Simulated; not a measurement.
## Electronic structure of Lu2MgS4 in real space

The calculation's input:

```
crystal:
  lattice:
    - [0.0, 5.465349291, 5.465349291]
    - [5.465349291, 0.0, 5.465349291]
    - [5.465349291, 5.465349291, 0.0]
  atoms:
    - { symbol: Mg, position: [0.0, 0.0, 0.0] }
    - { symbol: Mg, position: [0.25, 0.25, 0.25] }
    - { symbol: Lu, position: [0.625, 0.625, 0.625] }
    - { symbol: Lu, position: [0.625, 0.625, 0.125] }
    - { symbol: Lu, position: [0.625, 0.125, 0.625] }
    - { symbol: Lu, position: [0.125, 0.625, 0.625] }
    - { symbol: S, position: [0.85702248, 0.3809925067, 0.3809925067] }
    - { symbol: S, position: [0.8690074933, 0.8690074933, 0.8690074933] }
    - { symbol: S, position: [0.39297752, 0.8690074933, 0.8690074933] }
    - { symbol: S, position: [0.3809925067, 0.3809925067, 0.85702248] }
    - { symbol: S, position: [0.3809925067, 0.3809925067, 0.3809925067] }
    - { symbol: S, position: [0.8690074933, 0.39297752, 0.8690074933] }
    - { symbol: S, position: [0.8690074933, 0.8690074933, 0.39297752] }
    - { symbol: S, position: [0.3809925067, 0.85702248, 0.3809925067] }
kpoints:
  mp_grid: { grid: [5, 5, 5] }
scf:
  occupations: { method: fermi_dirac, width: 0.02 }
hamiltonian:
  xc: pbe
  pseudopotentials: { kind: paw }
output:
  forces: true
  stress: true
  populations: true
  efg:
    quadrupole_moments_barn: { Mg: 0.1994, Lu: 3.49, S: -0.0694 }
    contact_densities: true
  write_density: true
  write_potential: true
  elf: true
  volumetric_format: npy
```

Launched as:

```sh
dft run input.yaml --threads 1 --pin off --max-ram 2560MiB --backend cpu --events-out ev --progress --plain --runs-dir out
```

Below, planes, directions and counts refer to the conventional cell (a = 10.93 Å, b = 10.93 Å, c = 10.93 Å, α = 90.00°, β = 90.00°, γ = 90.00°).

Space group Fd-3m; a structure from a database of computed crystals, not necessarily the ambient phase.

Computed with DFT, PBE, plane-wave PAW, default files, scalar-relativistic.

Core electrons are frozen (PAW), and the valence fields are smoothed inside the atomic spheres.

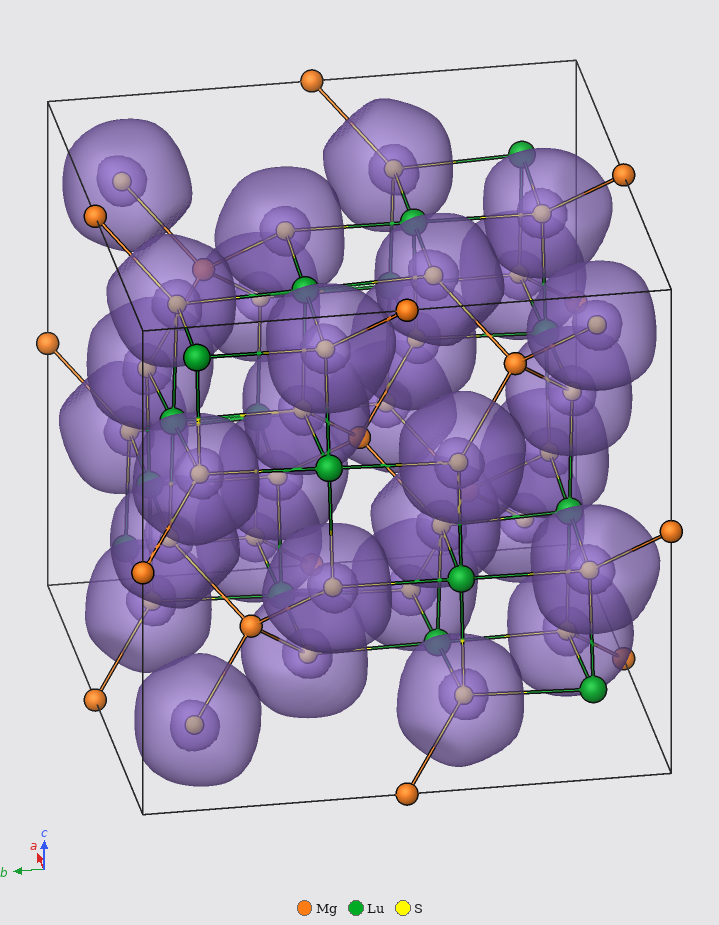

Figure 1. Isosurface of the ELF at 0.65 (purple), seen at an oblique angle. Core shells and regions of very low density are left out. Sticks mark near contacts.

Q: Identify the bonds, lone pairs and shells in this picture.

A: At this value the surface marks out 32 regions wrapped around S (the valence shell of each), counted in one cell of 56 atoms. Regions shared between cells count once. Along the contacts the grid gives the following. Mg–S (2.48 Å): the ELF peaks at about 0.90 in the valence shell of S, 0.9 Å from its nucleus, and falls to about 0.05 next to Mg: a closed-shell, largely ionic contact. Lu–S (2.67 Å): the ELF peaks at about 0.90 in the valence shell of S, 0.8 Å from its nucleus, and is about 0.30 at the midpoint.

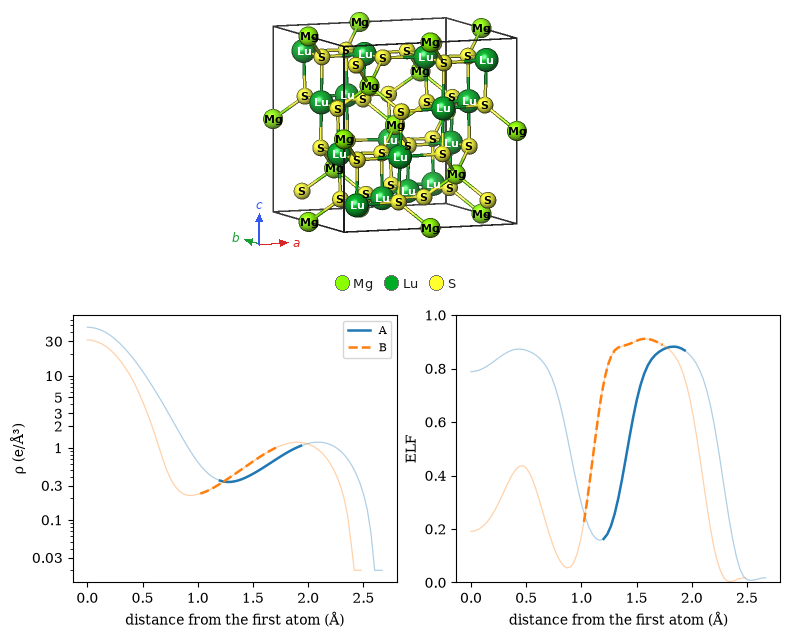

Figure 2. Valence charge density (pseudo) and ELF along straight lines between neighbouring atoms. Thin, pale parts lie inside the atomic spheres. The structure is drawn too.

Q: Which curve belongs to which contact (Lu–S and Mg–S)? The first atom named is at distance zero.

A: Curve A: Lu–S (2.67 Å): ρ at the midpoint is about 0.34 e/Å³; the ELF peaks at about 0.90 in the valence shell of S, 0.8 Å from its nucleus, and is about 0.30 at the midpoint. Curve B: Mg–S (2.48 Å): ρ is about 0.35 e/Å³ halfway; the ELF peaks at about 0.90 in the valence shell of S, 0.9 Å from its nucleus, and falls to about 0.05 next to Mg; a closed-shell, largely ionic contact.

Q: Does the calculation make it a metal, or give it a gap?

A: It is gapped, with a Kohn–Sham gap of 1.9 eV on the k-point mesh, an upper bound to the gap of this method.

Run time: the run behind this (14 atoms in its input) took 49 s (wall time) on one thread of Arm Neoverse V1. The host was shared, so the time is rough. The program was a development build.
